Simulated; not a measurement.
# K (Im-3m): further runs

The runs below take K through relaxation of cell and atoms, with PBE.

Everything below comes from runs of the program. Logs are shortened: lines on timing, memory, paths and dates and some standing lists are left out, and cuts for length are marked.

### 1 The structure

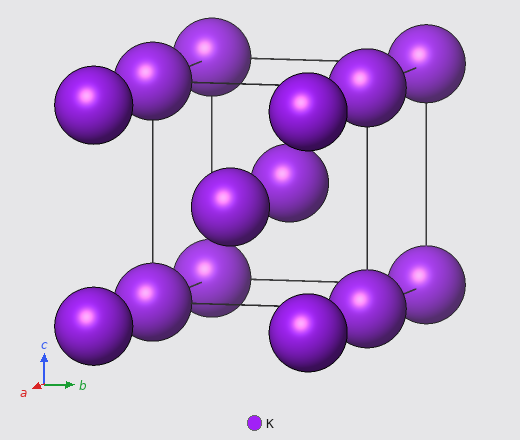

The structure, seen slightly off an axis (potassium purple).

### 2 Relaxation of cell and atoms, PBE, target pressure 5 GPa, at which the enthalpy is minimised

input.yaml reads:

```yaml
crystal:
  lattice:
    - [-2.6975585167, 2.6975585167, 2.6975585167]
    - [2.6975585167, -2.6975585167, 2.6975585167]
    - [2.6975585167, 2.6975585167, -2.6975585167]
  atoms:
    - { symbol: K, position: [0.0, 0.0, 0.0] }
hamiltonian:
  xc: pbe
  pseudopotentials: { kind: paw }
kpoints:
  mp_grid: { grid: [7, 7, 7] }
scf:
  occupations: { method: fermi_dirac, width: 0.05 }
output:
  forces: true
  stress: true
  eigenvalues: true
relax:
  f_tol: 0.01
  max_steps: 40
  cell: { stress_tol: 0.05, p_target: 5.0 }
```

Potentials or basis: built-in PAW.

Run with:

```console
> dft run input.yaml --threads 2 --pin off --max-ram 5632MiB --backend cpu --events-out ev --progress --plain --runs-dir out
```

Standard output:

```text
Warning: RAYON_NUM_THREADS=2 ignored (pool sized by the plan → 2); use --threads N
Engine: dft, aarch64-unknown-linux-gnu
Pseudopotentials: kind: paw
Pseudopotential: K, paw, valence charge 9, recommended cutoff 420 eV (normal), K.paw
Functional definition: PBE
  parameter kappa = 0.804
  parameter beta = 0.06672455060314922
  exchange = pbe_x(kappa = kappa, mu = beta*pi^2/3)
  correlation = pbe_c(beta = beta)
Crystal: 1 atoms, lattice volume = 78.519 Å³
Basis set: ecut = 420 eV, 1505 PW (Γ), exchange–correlation on 64×64×64 points (8 copies of the dense FFT grid, shifted against one another)
Bands: 9, of which v1, the nominal top of the filled ones, is band 5 counted from 1 (4 counted from 0)
Symmetry: 48 space group operations
Space group: Im-3m (ITA 229), of the structure as read, at distance tolerance 4.3e-5 Å
k-points: 20 of 343
Non-local potential: K, projectors of the file, l = 0: 3, l = 1: 2, l = 2: 2
PAW form: soft (Blöchl's): semilocal exchange-correlation on the pseudo side does not see the compensation charge
PAW one-centre angular grid: K, 110 points (default); XC on 64 Gauss nodes
Initial density: superposition of atomic densities (neutral atoms: chi_scale 0, normalization atom), corrected by the library's trained network
Initial wavefunctions: pseudopotential atomic-orbital guess
Functional: x = pbe(κ = 0.804, μ = 0.2195149727645171), c = pbe(β = 0.06672455060314922)
SCF iter   1: F=—  HF=-1537.785756 eV  |F-HF|=—  |Δ(HF+E_count)|=         —  Δρ=3.43e-4  dr2=4.79e-5  ethr=1.77e-3  ⟨swp⟩=5.5  Hψ=1355  notcnv=0
preconditioner: auto → none  [insulator: Δε(μ)=0.195 eV  Ē_g=3.932 eV  σ=0.050 eV  W_gap=0.72  n_scr=12 (ndim 8)  ℏωp=4.2 eV  f_vac=0.000  D(μ)=0.86/eV (n_scr^D=0)  ε∞_Penn≈2.1]
SCF iter   2: F=—  HF=-1537.785680 eV  |F-HF|=—  |Δ(HF+E_count)|=   7.58e-5  Δρ=2.21e-4  dr2=3.39e-5  ethr=5.33e-7  ⟨swp⟩=2.2  Hψ=437  notcnv=0
SCF iter   3: F=—  HF=-1537.785768 eV  |F-HF|=—  |Δ(HF+E_count)|=   8.79e-5  Δρ=1.02e-4  dr2=5.46e-6  ethr=3.77e-7  ⟨swp⟩=2.0  Hψ=272  notcnv=0
SCF iter   4: F=—  HF=-1537.785775 eV  |F-HF|=—  |Δ(HF+E_count)|=   6.32e-6  Δρ=6.48e-5  dr2=2.97e-6  ethr=6.07e-8  ⟨swp⟩=1.6  Hψ=191  notcnv=0
iter 5 did not close the SCF: its close was put off for the readings that it lacked (scf_convergence_deferred on its scf_iter line)
SCF iter   5: F=-1537.785773 eV  HF=-1537.785773 eV  |F-HF|=2.03e-10  |Δ(HF+E_count)|=   1.43e-6  Δρ=1.17e-6  dr2=9.09e-10  ethr=3.30e-8  ⟨swp⟩=2.0  Hψ=259  notcnv=0
SCF iter   6: F=-1537.785773 eV  HF=-1537.785773 eV  |F-HF|=1.84e-10  |Δ(HF+E_count)|=  7.77e-10  Δρ=5.72e-7  dr2=2.30e-10  ethr=1.01e-11  ⟨swp⟩=1.1  Hψ=528  notcnv=0
SCF 1 converged in 6 iterations: F = -1537.785773 eV  dr2 = 2.30e-10
relax step   1: F+E_penalty+E_count = -1537.78577320 eV  Δ(F+E_penalty+E_count) = +0.000e0 eV  max|allowed force component| = 0.000e0 eV/Å  Δτ_max = 0.0000 Å  P = -0.203 GPa  Ω = 78.519 Å³  (6 SCF iters, dr2 threshold 1.00e-7 eV, accepted)
Crystal: 1 atoms, lattice volume = 67.586 Å³
Basis set: ecut = 420 eV, 1289 PW (Γ), exchange–correlation on 64×64×64 points (8 copies of the dense FFT grid, shifted against one another)
Initial density: handed on by an earlier stage of this run
Initial wavefunctions: those handed on with the density
iter 1 solved again at ethr=3.44e-6 eV; its pass at ethr=3.10e-3 eV (dr2=3.10e-4 eV) is discarded
SCF iter   1: F=—  HF=-1537.782727 eV  |F-HF|=—  |Δ(HF+E_count)|=         —  Δρ=4.22e-4  dr2=3.02e-4  ethr=3.44e-6  ⟨swp⟩=2.4  Hψ=1739  notcnv=0
preconditioner: auto → none  [insulator: Δε(μ)=0.207 eV  Ē_g=4.191 eV  σ=0.050 eV  W_gap=0.74  n_scr=12 (ndim 8)  ℏωp=4.5 eV  f_vac=0.000  D(μ)=0.80/eV (n_scr^D=0)  ε∞_Penn≈2.2]
SCF iter   2: F=—  HF=-1537.782633 eV  |F-HF|=—  |Δ(HF+E_count)|=   9.36e-5  Δρ=1.87e-4  dr2=3.81e-5  ethr=3.35e-6  ⟨swp⟩=2.8  Hψ=279  notcnv=0
SCF iter   3: F=—  HF=-1537.782636 eV  |F-HF|=—  |Δ(HF+E_count)|=   2.64e-6  Δρ=5.15e-5  dr2=2.30e-6  ethr=4.24e-7  ⟨swp⟩=1.2  Hψ=195  notcnv=0
SCF iter   4: F=-1537.782636 eV  HF=-1537.782636 eV  |F-HF|=5.15e-9  |Δ(HF+E_count)|=   7.40e-7  Δρ=5.69e-6  dr2=9.73e-9  ethr=1.11e-9  ⟨swp⟩=3.4  Hψ=755  notcnv=0
SCF 2 converged in 4 iterations: F = -1537.782636 eV  dr2 = 9.73e-9
relax step   2: F+E_penalty+E_count = -1537.78263649 eV  Δ(F+E_penalty+E_count) = +3.137e-3 eV  max|allowed force component| = 0.000e0 eV/Å  Δτ_max = 0.0000 Å  P = +0.362 GPa  Ω = 67.586 Å³  energy of the carried Pulay correction = +1.863e-5 eV  (4 SCF iters, dr2 threshold 1.00e-7 eV, accepted)
Crystal: 1 atoms, lattice volume = 57.718 Å³
[... 35 lines left out ...]
SCF iter   1: F=—  HF=-1537.484528 eV  |F-HF|=—  |Δ(HF+E_count)|=         —  Δρ=2.91e-4  dr2=8.07e-5  ethr=8.32e-7  ⟨swp⟩=2.0  Hψ=1587  notcnv=0
preconditioner: auto → none  [insulator: Δε(μ)=0.196 eV  Ē_g=4.796 eV  σ=0.050 eV  W_gap=0.69  n_scr=12 (ndim 8)  ℏωp=5.6 eV  f_vac=0.000  D(μ)=0.74/eV (n_scr^D=0)  ε∞_Penn≈2.4]
SCF iter   2: F=—  HF=-1537.484509 eV  |F-HF|=—  |Δ(HF+E_count)|=   1.89e-5  Δρ=1.45e-4  dr2=1.10e-5  ethr=8.32e-7  ⟨swp⟩=2.6  Hψ=271  notcnv=0
SCF iter   3: F=—  HF=-1537.484511 eV  |F-HF|=—  |Δ(HF+E_count)|=   1.70e-6  Δρ=3.71e-5  dr2=6.26e-7  ethr=1.23e-7  ⟨swp⟩=1.0  Hψ=180  notcnv=0
SCF iter   4: F=-1537.484511 eV  HF=-1537.484511 eV  |F-HF|=1.40e-9  |Δ(HF+E_count)|=   3.03e-7  Δρ=4.66e-6  dr2=3.28e-9  ethr=1.11e-9  ⟨swp⟩=5.0  Hψ=967  notcnv=0
SCF 6 converged in 4 iterations: F = -1537.484511 eV  dr2 = 3.28e-9
relax step   6: F+E_penalty+E_count = -1537.48451141 eV  Δ(F+E_penalty+E_count) = -4.859e-2 eV  max|allowed force component| = 0.000e0 eV/Å  Δτ_max = 0.0000 Å  P = +4.941 GPa  Ω = 43.725 Å³  energy of the carried Pulay correction = +7.086e-5 eV  (4 SCF iters, dr2 threshold 1.00e-7 eV, accepted)
Crystal: 1 atoms, lattice volume = 43.590 Å³
iter 1 solved again at ethr=6.86e-9 eV; its pass at ethr=3.10e-3 eV (dr2=6.18e-7 eV) is discarded
SCF iter   1: F=—  HF=-1537.480330 eV  |F-HF|=—  |Δ(HF+E_count)|=         —  Δρ=2.69e-5  dr2=6.54e-7  ethr=6.86e-9  ⟨swp⟩=2.0  Hψ=1483  notcnv=0
preconditioner: auto → none  [insulator: Δε(μ)=0.196 eV  Ē_g=4.802 eV  σ=0.050 eV  W_gap=0.69  n_scr=12 (ndim 8)  ℏωp=5.6 eV  f_vac=0.000  D(μ)=0.74/eV (n_scr^D=0)  ε∞_Penn≈2.4]
SCF iter   2: F=—  HF=-1537.480330 eV  |F-HF|=—  |Δ(HF+E_count)|=   2.07e-8  Δρ=1.31e-5  dr2=8.48e-8  ethr=6.86e-9  ⟨swp⟩=2.6  Hψ=272  notcnv=0
SCF iter   3: F=-1537.480330 eV  HF=-1537.480330 eV  |F-HF|=1.33e-9  |Δ(HF+E_count)|=   3.52e-9  Δρ=3.33e-6  dr2=4.81e-9  ethr=9.74e-11  ⟨swp⟩=3.0  Hψ=623  notcnv=0
SCF 7 converged in 3 iterations: F = -1537.480330 eV  dr2 = 4.81e-9
relax step   7: F+E_penalty+E_count = -1537.48032951 eV  Δ(F+E_penalty+E_count) = +4.182e-3 eV  max|allowed force component| = 0.000e0 eV/Å  Δτ_max = 0.0000 Å  P = +4.998 GPa  Ω = 43.590 Å³  energy of the carried Pulay correction = +7.122e-5 eV  (3 SCF iters, dr2 threshold 8.77e-9 eV, accepted)
Basis set: ecut = 420 eV, 887 PW (Γ), exchange–correlation on 54×54×54 points (8 copies of the dense FFT grid, shifted against one another)
Initial wavefunctions: pseudopotential atomic-orbital guess (no wavefunctions were taken with the density)
iter 1 solved again at ethr=1.23e-8 eV; its pass at ethr=3.10e-3 eV (dr2=1.11e-6 eV) is discarded
SCF iter   1: F=—  HF=-1537.480194 eV  |F-HF|=—  |Δ(HF+E_count)|=         —  Δρ=6.88e-5  dr2=2.13e-7  ethr=1.23e-8  ⟨swp⟩=3.1  Hψ=1943  notcnv=0
preconditioner: auto → none  [insulator: Δε(μ)=0.196 eV  Ē_g=4.801 eV  σ=0.050 eV  W_gap=0.69  n_scr=12 (ndim 8)  ℏωp=5.6 eV  f_vac=0.000  D(μ)=0.74/eV (n_scr^D=0)  ε∞_Penn≈2.4]
SCF iter   2: F=—  HF=-1537.480196 eV  |F-HF|=—  |Δ(HF+E_count)|=   1.47e-6  Δρ=3.41e-5  dr2=4.92e-8  ethr=2.36e-9  ⟨swp⟩=2.5  Hψ=271  notcnv=0
SCF iter   3: F=—  HF=-1537.480196 eV  |F-HF|=—  |Δ(HF+E_count)|=   3.12e-7  Δρ=2.55e-6  dr2=5.45e-10  ethr=5.47e-10  ⟨swp⟩=2.2  Hψ=259  notcnv=0
SCF iter   4: F=—  HF=-1537.480196 eV  |F-HF|=—  |Δ(HF+E_count)|=   1.92e-9  Δρ=3.44e-7  dr2=1.53e-11  ethr=6.06e-12  ⟨swp⟩=2.0  Hψ=271  notcnv=0
SCF iter   5: F=-1537.480196 eV  HF=-1537.480196 eV  |F-HF|=4.55e-13  |Δ(HF+E_count)|=  3.30e-11  Δρ=1.20e-8  dr2=2.35e-14  ethr=1.00e-12  ⟨swp⟩=4.5  Hψ=546  notcnv=0
SCF 8 converged in 5 iterations: F = -1537.480196 eV  dr2 = 2.35e-14
relax step   8: F+E_penalty+E_count = -1537.48019586 eV  Δ(F+E_penalty+E_count) = +1.337e-4 eV  max|allowed force component| = 0.000e0 eV/Å  Δτ_max = 0.0000 Å  P = +4.999 GPa  Ω = 43.590 Å³  stress off target by 5.60e-4 GPa  SCF on the basis re-selected at this cell (its energy is not comparable with the rows above)  (5 SCF iters)
basis re-selected at this cell: Δ(F+E_penalty+E_count) = +1.337e-4 eV, ΔP = +0.001 GPa vs the last step (what re-selecting the basis moved, of the pressure what is left beyond the Pulay correction that the steps carried, after the strain that the cell walked since its last selection, with what the two solves' SCF thresholds leave and, on support functions, any second-order correction that the steps lacked; it is no measure of the basis error at this ecutwfc). The dense FFT grid was sized anew with the basis: this SCF ran on 27×27×27 points, the steps before it on 32×32×32, so part of this shift can come from that change (see relax.cell in the input reference). This SCF's stress stands 5.60e-4 GPa from its target on what of the cell is left free (relax.cell.stress_tol is 5.00e-2 GPa) and its largest allowed force component is 0.00e0 eV/Å (relax.f_tol is 1.00e-2 eV/Å): within both
SCF converged after 5 iterations
Free energy (F): -1537.480196 eV
Harris-Foulkes:  -1537.480196 eV  (|F-HF|=4.55e-13)
Internal energy: -1537.474058 eV  (E = F + TS)
E sigma→0 (E₀):  -1537.477127 eV
Entropy (-TS):   -0.006138 eV (-6.138 meV/atom)
Fermi energy:    4.611085 eV
--- Per-component energies (eV) ---
  E_band       = -116.801760
  E_kinetic    = 254.010789
  E_local      = -628.326958  (includes V_loc(G=0)·N_el)
  E_nonlocal   = 13.467095
  E_hartree    = 218.750905
  E_xc         = -134.664272
  E_vxc        = -164.263237  (∫ρ·V_xc dr)
  E_paw        = -782.069504  (= ΣΔE_a)
  E_vpaw       = -29.191256  (= ΣTr[D̂ρ^β])
  E_aug_tail   = -0.000003  (compensation charges beyond the density's cutoff)
  E_ewald      = -478.642110
  E_smearing   = -0.006138  (= −TS)
  E_closure    = 0.000000  (closes the sum)
  Σ components = -1537.480196   (vs F -1537.480196, Δ=0.00e0)
--- Forces (eV/Å), atoms counted from 1 ---
  atom   1  K      0.00000000    -0.00000000     0.00000000
  max |Σ_I F_I| component: 3.12e-31 eV/Å
--- Stress (GPa, compression-positive) ---
        4.999440       0.000000      -0.000000
        0.000000       4.999440       0.000000
        0.000000      -0.000000       4.999440
  P = ⅓ Tr σ = 4.9994 GPa (49.994 kbar)
--- Band table (eV; the first three rows and the last of 20) ---
  k-point 0: bands = ["-27.4446", "-10.7745", "-10.7745", "-10.7745", "1.6462", "9.2442", "9.2442", "9.2442", "10.5404"]
  k-point 1: bands = ["-27.4366", "-10.8484", "-10.7960", "-10.7752", "2.0429", "8.7611", "8.8566", "9.6060", "10.2118"]
  k-point 2: bands = ["-27.4187", "-11.0081", "-10.8439", "-10.7768", "3.1073", "7.4131", "8.1960", "10.4188", "10.6194"]
  k-point 19: bands = ["-27.3750", "-11.0252", "-11.0103", "-11.0103", "5.6448", "5.8650", "9.5706", "9.5706", "9.6252"]
--- Relaxed structure (7 steps of the walk, 7 accepted, 1 SCFs on fresh bases) ---
  F+E_penalty+E_count = -1537.48019586 eV   max|allowed force component| = 0.000e0 eV/Å   (the final SCF, on the basis selected at the relaxed cell)
  cell:  # Å, volume = 43.5901 Å³
    - [-2.2170517923668256, 2.2170517923668256, 2.2170517923668256]
    - [2.2170517923668256, -2.2170517923668256, 2.2170517923668256]
    - [2.2170517923668256, 2.2170517923668256, -2.2170517923668256]
  atoms:
    - { symbol: K, position: [0.0, 0.0, 0.0] }
```

It took 4.4 s on 2 threads of Arm Neoverse V1, shared host; peak memory 0.29 GiB.

Results:

```
Free energy                                            : -1537.4802 eV
Relaxed volume                                         : 43.59 Å³/atom
Relaxed cell                                           : a = 3.840 Å, b = 3.840 Å, c = 3.840 Å, α = 109.47°, β = 109.47°, γ = 109.47°
Space group after relaxing (to 0.05 Å)                 : Im-3m (No. 229)
Energy change on relaxing (the enthalpy is what falls) : +305.6 meV/atom
Ionic steps                                            : 8
Pressure after relaxing                                : 5.0 GPa
Band gap on the k mesh                                 : none (metal or under the smearing width)
```

The path:
| step | energy change (eV) | largest force (eV/Å) | volume (Å³) |
| --- | --- | --- | --- |
| 1 | 0.0000 | 0.0000 | 78.52 |
| 2 | 0.0031 | 0.0000 | 67.59 |
| 3 | 0.0532 | 0.0000 | 57.72 |
| 4 | 0.1733 | 0.0000 | 48.86 |
| 5 | 0.3498 | 0.0000 | 42.25 |
| 6 | 0.3013 | 0.0000 | 43.72 |
| 7 | 0.3054 | 0.0000 | 43.59 |
| 8 | 0.3056 | 0.0000 | 43.59 |

Final structure:
```
K
1.0
    -2.21705    2.21705    2.21705
     2.21705   -2.21705    2.21705
     2.21705    2.21705   -2.21705
K
1
Direct
  0.00000 0.00000 0.00000
```

Caveat: the volume moved by over 15 % within the run, which can make the end points rough; the plane-wave basis is chosen anew once the cell has moved, so the energies of steps on either side of that aren't comparable.

### 3 Relaxation of cell and atoms, PBE, target pressure 10 GPa, at which the enthalpy is minimised

Changes to input.yaml since step 2:

```diff
@@ -21,2 +21,2 @@
   max_steps: 40
-  cell: { stress_tol: 0.05, p_target: 5.0 }
+  cell: { stress_tol: 0.05, p_target: 10.0 }
```

Potentials or basis: built-in PAW.

Run with:

```console
> dft run input.yaml --threads 2 --pin off --max-ram 5632MiB --backend cpu --events-out ev --progress --plain --runs-dir out
```

Run time: 4.9 s. Hardware: 2 threads of Arm Neoverse V1, shared host; peak memory 0.29 GiB.

The run converged. Its results:

```
Free energy                                            : -1537.1216 eV
Relaxed volume                                         : 35.61 Å³/atom
Relaxed cell                                           : a = 3.590 Å, b = 3.590 Å, c = 3.590 Å, α = 109.47°, β = 109.47°, γ = 109.47°
Space group after relaxing (to 0.05 Å)                 : Im-3m (No. 229)
Energy change on relaxing (the enthalpy is what falls) : +664.2 meV/atom
Ionic steps                                            : 9
Pressure after relaxing                                : 10.0 GPa
Band gap on the k mesh                                 : none (metal or under the smearing width)
```

The path:
| step | energy change (eV) | largest force (eV/Å) | volume (Å³) |
| --- | --- | --- | --- |
| 1 | 0.0000 | 0.0000 | 78.52 |
| 2 | 0.0031 | 0.0000 | 67.59 |
| 3 | 0.0532 | 0.0000 | 57.72 |
| 4 | 0.1733 | 0.0000 | 48.86 |
| 5 | 0.3975 | 0.0000 | 40.96 |
| 6 | 0.7484 | 0.0000 | 34.33 |
| 7 | 0.6562 | 0.0000 | 35.74 |
| 8 | 0.6639 | 0.0000 | 35.61 |
| 9 | 0.6642 | 0.0000 | 35.61 |

Final structure:
```cif
data_structure
_symmetry_space_group_name_H-M 'P 1'
_symmetry_Int_Tables_number 1
_cell_length_a 3.5898
_cell_length_b 3.5898
_cell_length_c 3.5898
_cell_angle_alpha 109.471
_cell_angle_beta 109.471
_cell_angle_gamma 109.471
_cell_volume 35.61
loop_
_atom_site_label
_atom_site_type_symbol
_atom_site_fract_x
_atom_site_fract_y
_atom_site_fract_z
_atom_site_occupancy
K1 K 0.00000 0.00000 0.00000 1
```

Levels at points of the mesh, in eV from the Fermi level:
```tsv
k point	band 3	band 4	band 5	band 6	band 7	band 8
(0.00, 0.00, 0.00)	-15.44	-15.44	-3.30	4.61	4.61	4.61
```

Caveat: the volume moved by over 15 % within the run, which can make the end points rough; the plane-wave basis is chosen anew once the cell has moved, so the energies of steps on either side of that aren't comparable.

### 4 Relaxation of cell and atoms, PBE, target pressure 20 GPa, at which the enthalpy is minimised

Changes to input.yaml since step 3:

```diff
@@ -18,2 +18,6 @@
   eigenvalues: true
+  write_density: true
+  write_potential: true
+  elf: true
+  volumetric_format: npy
 relax:
@@ -21,2 +25,2 @@
   max_steps: 40
-  cell: { stress_tol: 0.05, p_target: 10.0 }
+  cell: { stress_tol: 0.05, p_target: 20.0 }
```

Run with:

```console
> dft run input.yaml --threads 2 --pin off --max-ram 5632MiB --backend cpu --events-out ev --progress --plain --runs-dir out
```

It took 5.2 s on 2 threads of Arm Neoverse V1, shared host; peak memory 0.3 GiB.

Results (log left out):

- Free energy: -1536.4138 eV
- Relaxed volume: 27.76 Å³/atom
- Relaxed cell: a = 3.304 Å, b = 3.304 Å, c = 3.304 Å, α = 109.47°, β = 109.47°, γ = 109.47°
- Space group after relaxing (to 0.05 Å): Im-3m (No. 229)
- Energy change on relaxing (the enthalpy is what falls): +1372.0 meV/atom
- Ionic steps: 9
- Pressure after relaxing: 20.0 GPa
- Band gap on the k mesh: none (metal or under the smearing width)

The path:
```csv
step,energy change (eV),largest force (eV/Å),volume (Å³)
1,0.0000,0.0000,78.52
2,0.0031,0.0000,67.59
3,0.0532,0.0000,57.72
4,0.1733,0.0000,48.86
5,0.3975,0.0000,40.96
6,0.7749,0.0000,33.96
7,1.3654,0.0000,27.81
8,1.3717,0.0000,27.76
9,1.3720,0.0000,27.76
```

Final structure:
```cif
data_structure
_symmetry_space_group_name_H-M 'P 1'
_symmetry_Int_Tables_number 1
_cell_length_a 3.3037
_cell_length_b 3.3037
_cell_length_c 3.3037
_cell_angle_alpha 109.471
_cell_angle_beta 109.471
_cell_angle_gamma 109.471
_cell_volume 27.76
loop_
_atom_site_label
_atom_site_type_symbol
_atom_site_fract_x
_atom_site_fract_y
_atom_site_fract_z
_atom_site_occupancy
K1 K 0.00000 0.00000 0.00000 1
```

Levels at points of the mesh, in eV from the Fermi level:
```
           k point  band 3  band 4  band 5  band 6  band 7  band 8
(0.00, 0.00, 0.00)  -15.49  -15.49   -3.53    4.54    4.54    4.54
```

The maps below are laid out on the conventional cell.

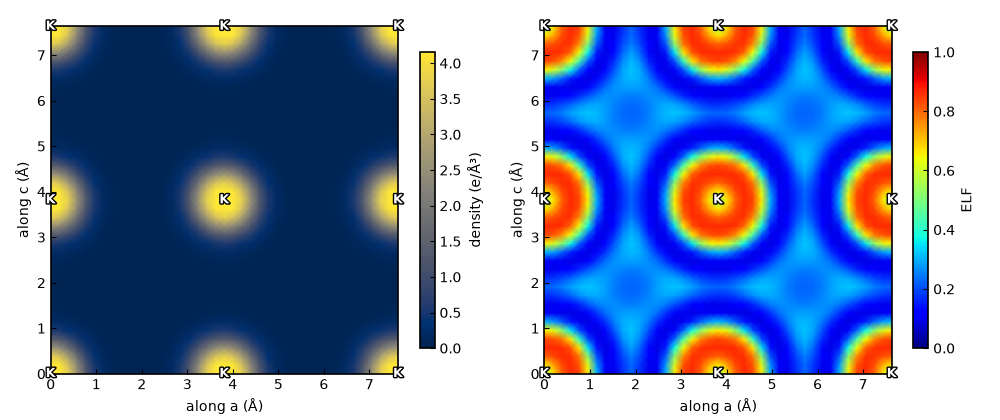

Density (left) and ELF (right) in the ac plane at y = 0.000 (fractional), which holds K. Only atoms in the plane are labelled. Both are smooth pseudo-fields of the valence electrons: close to the nuclei they are not physical.

Caveat: the volume moved by over 15 % within the run, which can make the end points rough; the plane-wave basis is chosen anew once the cell has moved, so the energies of steps on either side of that aren't comparable.

### 5 Overview

```csv
cell,target pressure (GPa),gap on the mesh (eV),pressure (GPa)
relaxed to 5 GPa,5,none,5.0
relaxed to 10 GPa,10,none,10.0
relaxed to 20 GPa,20,none,20.0
```

Alike in all rows: task relaxation of cell and atoms; level PBE; potentials or basis built-in PAW; no spin polarisation; k mesh 7 × 7 × 7; cutoff (eV) 420; smearing fermi-dirac 0.05 eV.

Caveats: the volume moved by over 15 % within the run, which can make the end points rough; the plane-wave basis is chosen anew once the cell has moved, so the energies of steps on either side of that aren't comparable.

Total energies depend on the potentials used, so only differences within one code and one set of settings carry meaning.
